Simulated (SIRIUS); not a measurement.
System: WN₂, space group P-6m2 (No. 187).

The given structure:
```
CELL_PARAMETERS angstrom
2.91641 0.00000 0.00000
-1.45821 2.52569 0.00000
0.00000 0.00000 3.90111
ATOMIC_POSITIONS crystal
W 0.66667 0.33333 0.50000
N 0.00000 0.00000 0.18175
N 0.00000 0.00000 0.81825
```

Calculation (SIRIUS 7.12.0): all-electron LAPW DFT, no spin polarisation; energies at scaled volumes of the given cell, shape and fractions fixed, counted from the fit's minimum, third-order Birch-Murnaghan fit. Level: LDA.

k mesh 10×10×7; occupations Fermi–Dirac; smearing width 0.05 eV; potentials all electron FP LAPW; program settings basis apw+lo standard, gk cutoff 5.43 1/bohr, pw cutoff 28 1/bohr.

Predict the energy against volume. The volume takes the values 9.00, 9.20, 9.39, 9.58, 9.77, 9.96, 10.15 Å³/atom.

A third-order Birch–Murnaghan fit gives V0 = 9.27 Å³/atom, B0 = 409 GPa and B′ = 4.5. The energy is 9.94 meV/atom at volume 9.00 Å³/atom and 91.92 meV/atom at 10.15 Å³/atom; the lowest computed point is at volume 9.20 Å³/atom (0.70 meV/atom), and no other minimum shows.

| volume (Å³/atom) | energy (meV/atom) |
| --- | --- |
| 9.00 | 9.94 |
| 9.20 | 0.70 |
| 9.39 | 1.98 |
| 9.58 | 12.67 |
| 9.77 | 31.88 |
| 9.96 | 58.52 |
| 10.15 | 91.92 |

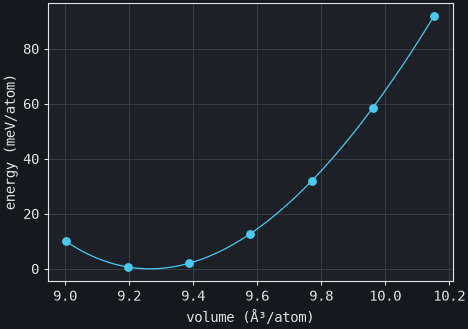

Limits of the calculation: shape and atomic fractions are frozen while scaling, which makes layered, chain and framework solids too stiff.

The LDA equation of state behind this (3 atoms in its input) took 35 min of wall time on 2 threads of Intel Xeon Platinum 8175M (Skylake/Cascade Lake). The host was shared with other jobs.
